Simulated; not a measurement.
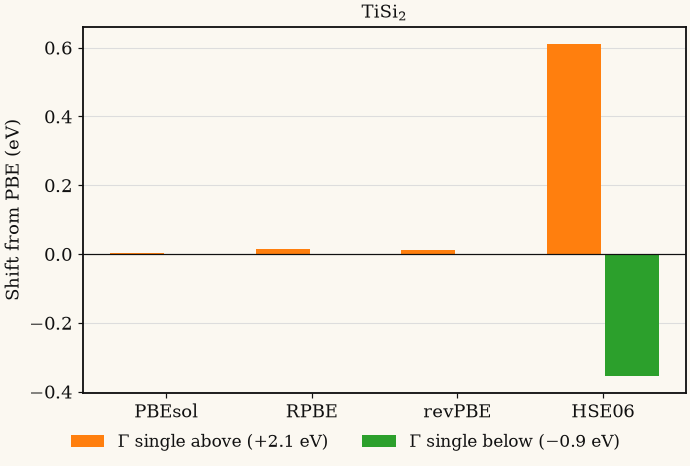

Levels near the Fermi level of TiSi$_{2}$, space group Fddd (No. 70), 6 atoms in the primitive cell (a = 5.93 Å, b = 4.89 Å, c = 4.76 Å, α = 75.79°, β = 53.07°, γ = 51.14°), a metal, by five methods on one cell, as shifts from PBE. Each level is counted from the Fermi level of its run and named by k point, degeneracy (spin aside) and side; the legend gives its PBE energy.

### Which method departs most from PBE, and how?

HSE06: it moves Γ single above by +0.61 eV and Γ single below by −0.35 eV. Exact exchange pushes filled levels down from the Fermi level and so widens the occupied bands. At these levels the other methods stay within 0.01 eV of PBE.

```
method  Γ single above (eV)  Γ single below (eV)
   PBE                 2.08                −0.93
PBEsol                 2.08                −0.94
  RPBE                 2.09                −0.93
revPBE                 2.09                −0.93
 HSE06                 2.69                −1.29
```

Settings. PBE: built-in PAW, 7×7×7 k mesh, 420 eV cutoff, Gaussian smearing of 0.012 eV. PBEsol: built-in PAW, 7×7×7 k mesh, 420 eV cutoff, Fermi-Dirac smearing of 0.05 eV. RPBE: built-in PAW, 7×7×7 k mesh, 420 eV cutoff, Fermi-Dirac smearing of 0.05 eV. revPBE: built-in PAW, 7×7×7 k mesh, 420 eV cutoff, Fermi-Dirac smearing of 0.05 eV. HSE06: built-in PAW, 6×6×6 k mesh, 420 eV cutoff, Fermi-Dirac smearing of 0.05 eV. No run carries moments or holds spin-orbit coupling.

The k mesh is thin for a metal, so its Fermi level is uncertain. The cell is a database's computed one. PBEsol, RPBE, revPBE and HSE06: the PAW data sets were made with another functional. The meshes or smearings differ, which moves the Fermi levels.

Wall times with 6 atoms in the input: PBEsol single point, 5 s on one thread; PBE single point, 6.9 s on one thread; revPBE band structure, 14 s on one thread; RPBE band structure, 20 s on one thread; HSE06 band structure, 3.8 min on one NVIDIA H100 GPU, with 2 threads. They ran on 1 to 2 threads of AMD EPYC 7R13 (Zen 3) or Intel Xeon at 2.3 GHz, plus one NVIDIA H100 GPU for one of the runs. Each time covers all that its run computed. The hosts were shared, and the program was a development build.
